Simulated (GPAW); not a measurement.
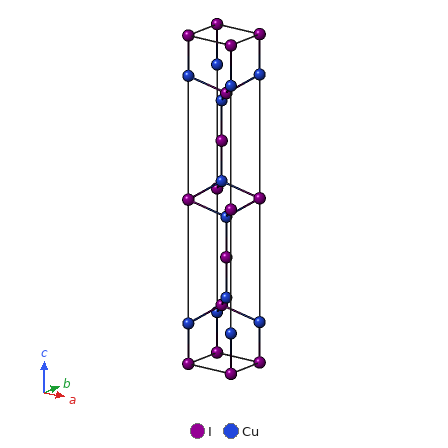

System: CuI, space group R-3m (No. 166). The picture shows the conventional cell.

Starting cell:
```
CELL_PARAMETERS angstrom
2.20742 1.27445 6.83777
-2.20742 1.27445 6.83777
0.00000 -2.54890 6.83777
ATOMIC_POSITIONS crystal
I 0.50000 0.50000 0.50000
I 0.00000 0.00000 0.00000
Cu 0.87701 0.87701 0.87701
Cu 0.12298 0.12298 0.12298
```

Computed with GPAW 26.7.0: PAW DFT in plane waves, on a grid or in atomic orbitals, no spin polarisation; energies at scaled volumes of the given cell, shape and fractions fixed, counted from the fit's minimum, third-order Birch-Murnaghan fit. Level: PBE.

k mesh 7×7×7; occupations Fermi–Dirac; smearing width 0.05 eV; potentials GPAW PAW data sets (gpaw data 1.2.1); wave cutoff 600 eV; program settings basis pw.

Predict the energy and pressure against volume. The volume takes the values 27.12, 27.70, 28.28, 28.85, 29.43, 30.01, 30.59 Å³/atom.

A third-order Birch–Murnaghan fit gives V0 = 29.84 Å³/atom, B0 = 34.6 GPa and B′ = 5.2. The energy is 32.43 meV/atom at volume 27.12 Å³/atom and 1.93 meV/atom at 30.59 Å³/atom; the lowest computed point is at volume 30.01 Å³/atom (0.11 meV/atom), in a single well. The pressure falls from 4.16 GPa at volume 27.12 Å³/atom to −0.86 GPa at 30.59 Å³/atom, and changes sign near 29.79 Å³/atom.

```
volume (Å³/atom)  energy (meV/atom)  pressure (GPa)
           27.12              32.43            4.16
           27.70              19.24            3.05
           28.28               9.82            2.07
           28.85               3.74            1.20
           29.43               0.61            0.43
           30.01               0.11           -0.26
           30.59               1.93           -0.86
```

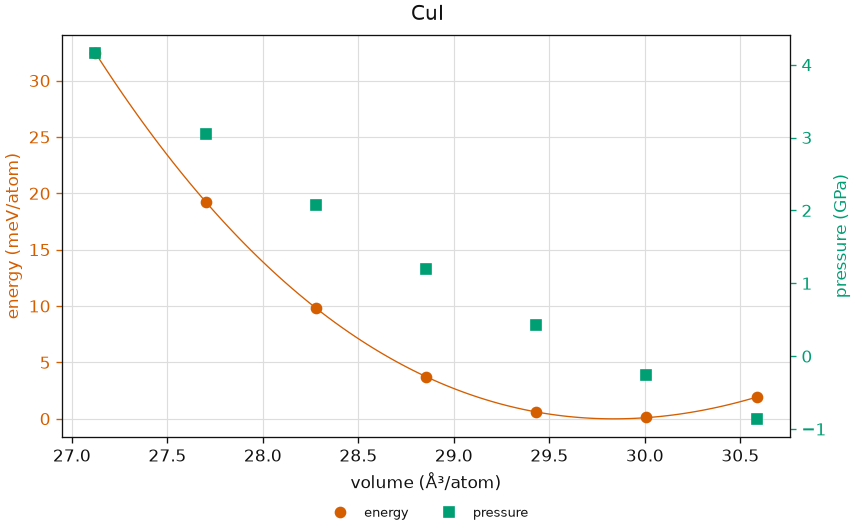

Note: the atomic fractions, and in a volume scan the shape, are frozen while scaling, which makes layered, chain and framework solids too stiff.

The PBE equation of state behind this (4 atoms in its input) took 18 min of wall time on one thread of Intel Xeon Platinum 8488C (Sapphire Rapids). The host was shared, so the time is rough.
